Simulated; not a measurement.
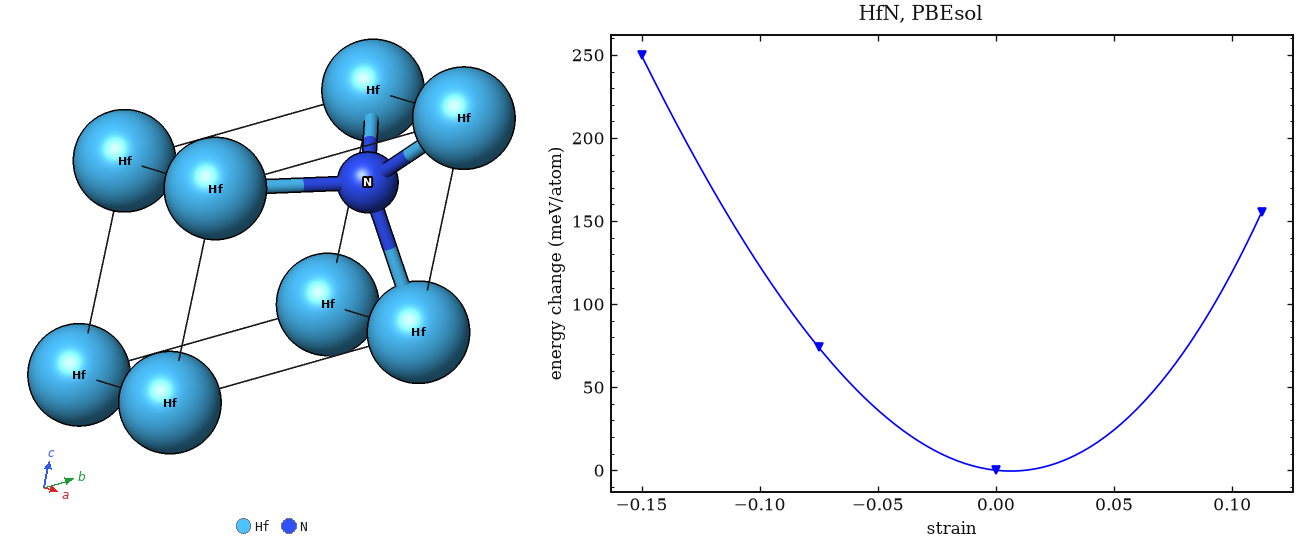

The figure shows the energy change against strain for HfN, space group F-43m (No. 216). The cell is drawn beside the plot.

Starting cell:
```yaml
crystal:
  lattice:
    - [0.00000, 2.43353, 2.43353]
    - [2.43353, 0.00000, 2.43353]
    - [2.43353, 2.43353, 0.00000]
  atoms:
    - { symbol: Hf, position: [0.00000, 0.00000, 0.00000] }
    - { symbol: N, position: [0.75000, 0.75000, 0.75000] }
```

How it was computed, with an electronic-structure code: homogeneous strain of a crystal along one Voigt pattern with engineering shear, fractional coordinates fixed, by plane-wave density functional theory with PAW datasets, free energies less that of the undisturbed cell, pressure positive in compression; scalar-relativistic. Level: PBEsol, no spin polarisation.

- wave cutoff: 420 eV
- k mesh: 22×22×22
- occupations: Gaussian
- smearing width: 0.15 eV
- k shift: (0, 0, 0) (mesh steps)
- start: relaxed
- strain pattern: (1, -1, 0, 0, 0, 0) (xx yy zz yz xz xy with engineering shear)

From this curve and the settings, what does the calculation give for the tensile stress summed over the strain pattern and pressure at the same points?

The tensile stress summed over the strain pattern rises from −29.5 GPa at strain −0.1500 to 27.0 GPa at 0.1125, and changes sign near 0.00. The pressure goes from 0.201 GPa at strain −0.1500 to 0.245 GPa at 0.1125, not monotonically, with a low of 0.021 GPa at 0.0000.

| strain | tensile stress summed over the strain pattern (GPa) | pressure (GPa) |
| --- | --- | --- |
| −0.1500 | −29.5 | 0.201 |
| −0.0750 | −21.1 | 0.138 |
| 0.0000 | 0.0 | 0.021 |
| 0.1125 | 27.0 | 0.245 |

Limits of the calculation: no spin polarisation, a magnetic state may lie lower.

Time and hardware: 4 of the runs behind this (PBEsol single point; inputs of 2 atoms) took 9.5 s to 2.6 min of wall time each, on 1 to 2 threads of Intel Xeon Platinum 8259CL (Skylake/Cascade Lake) or Intel Xeon at 2.5 GHz (Skylake/Cascade Lake). Launch command of the longest: `dft run input.yaml --threads 1 --pin off --max-ram 2560MiB --backend cpu --events-out ev --progress --plain --runs-dir out`. The hosts were shared with other jobs. The program was a development build.
